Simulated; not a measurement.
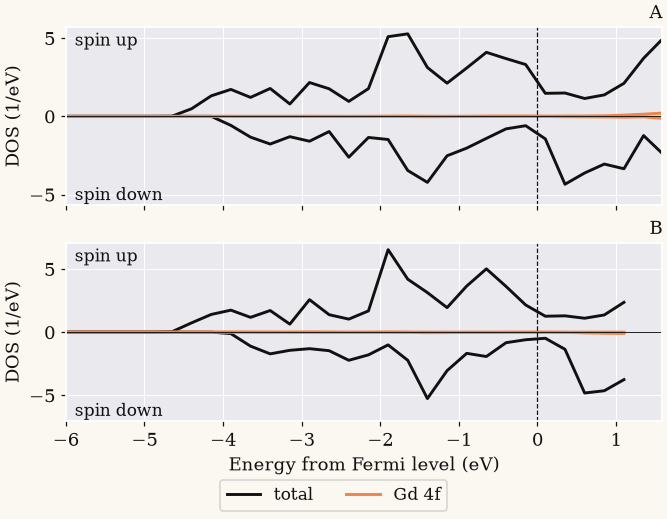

Spin-resolved densities of states of GdTiGe, space group I4/mmm, 6 atoms in the cell, in two magnetic states on the same cell (spin down negative; each from its own Fermi level). Level of theory: DFT with PBE, PAW plane waves, Ueff = 4 eV on Gd f; Ueff = 1.36 eV on Ti d, spin-polarised, 5×5×6 k mesh.

Q: Which panel is which state: ferromagnetic and ferrimagnetic?

A: A is ferrimagnetic (net moment 3.8 μB, local moments 17.9 μB in all, metal); B is ferromagnetic (net moment 18.1 μB, local moments 18.5 μB in all, metal). Unequal spin channels mark a net moment; equal ones mean that moments cancel or are absent.

Q: Which of these states is lowest in energy?

A: The ferromagnetic one; the ferrimagnetic state lies 40 meV an atom higher. Other orders weren't compared here.

The atoms aren't at rest in this cell (largest force 0.5 eV/Å), so the relaxed material can differ. Spin-orbit coupling is left out, which matters for Gd.

Of two timed runs behind this (inputs of 6 atoms), the shorter took 39 s of wall time and the longer 76 s, on 2 threads (processor not recorded). The program was a development build.
